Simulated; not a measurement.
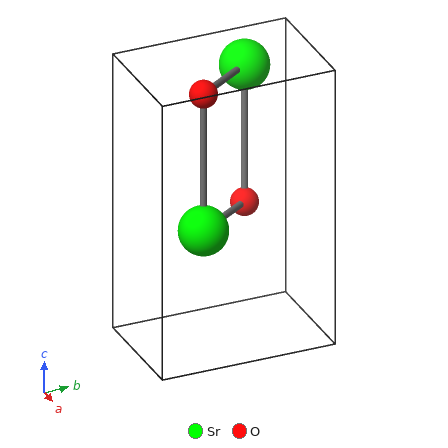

System: SrO, space group P6_3mc (No. 186). The picture shows the cell.

The given structure:
```
CELL_PARAMETERS angstrom
4.27547 0.00000 0.00000
-2.13773 3.70266 0.00000
0.00000 0.00000 5.15559
ATOMIC_POSITIONS crystal
Sr 0.33333 0.66667 0.93813
Sr 0.66667 0.33333 0.43813
O 0.33333 0.66667 0.43687
O 0.66667 0.33333 0.93687
```

How it was computed, with an electronic-structure code: all atoms of one element of a crystal moved along a line, all else fixed, by plane-wave density functional theory with PAW datasets, free energies less that of the undisturbed cell; scalar-relativistic. Level: PBE, no spin polarisation.

- wave cutoff: 420 eV
- k mesh: 6×6×6
- occupations: Gaussian
- smearing width: 0.05 eV
- k shift: (0, 0, 0) (mesh steps)
- start: as given
- moved element: O
- direction: (0, 1, 0) (Cartesian unit vector)

The points at displacement −0.15, −0.05, 0.1 and 0.2 follow from computed ones by symmetry.

Predict the energy change against displacement. The displacement takes the values −0.200, −0.150, −0.100, −0.050, 0.000, 0.050, 0.100, 0.150, 0.175, 0.200 Å.

The energy rises on both sides of the starting structure, which is therefore the lowest of these points. The energy change is 0.1949 eV/cell at displacement −0.200 Å and 0.1949 eV/cell at 0.200 Å; the lowest computed point is at displacement 0.000 Å (0.0000 eV/cell), in a single well. The harmonic force constant k (E = k x²/2 near the start) is 9.38 eV/Å².

| displacement (Å) | energy change (eV/cell) |
| --- | --- |
| −0.200 | 0.1949 |
| −0.150 | 0.1079 |
| −0.100 | 0.0474 |
| −0.050 | 0.0118 |
| 0.000 | 0.0000 |
| 0.050 | 0.0118 |
| 0.100 | 0.0474 |
| 0.150 | 0.1079 |
| 0.175 | 0.1479 |
| 0.200 | 0.1949 |

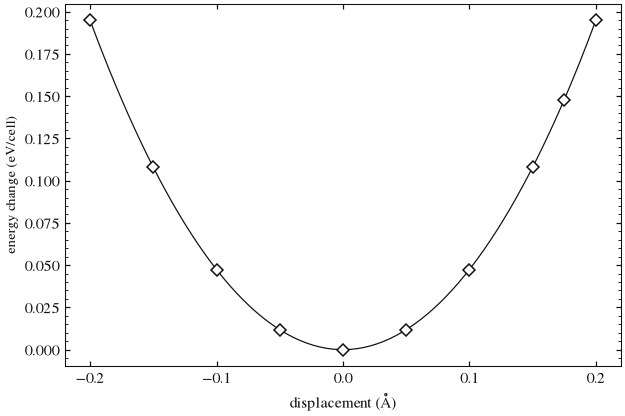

Limits of the calculation: reference crystal is not relaxed.

Run times: 6 of the runs behind this (PBE single point; inputs of 4 atoms) needed 8.1 to 33 s of wall time each (median 22 s), on one thread of Arm Neoverse N1. Launch command: `dft run input.yaml --threads 1 --pin off --max-ram 1228MiB --backend cpu --events-out ev --progress --plain --runs-dir out`. The hosts were shared, so the times are rough. The program was a development build.
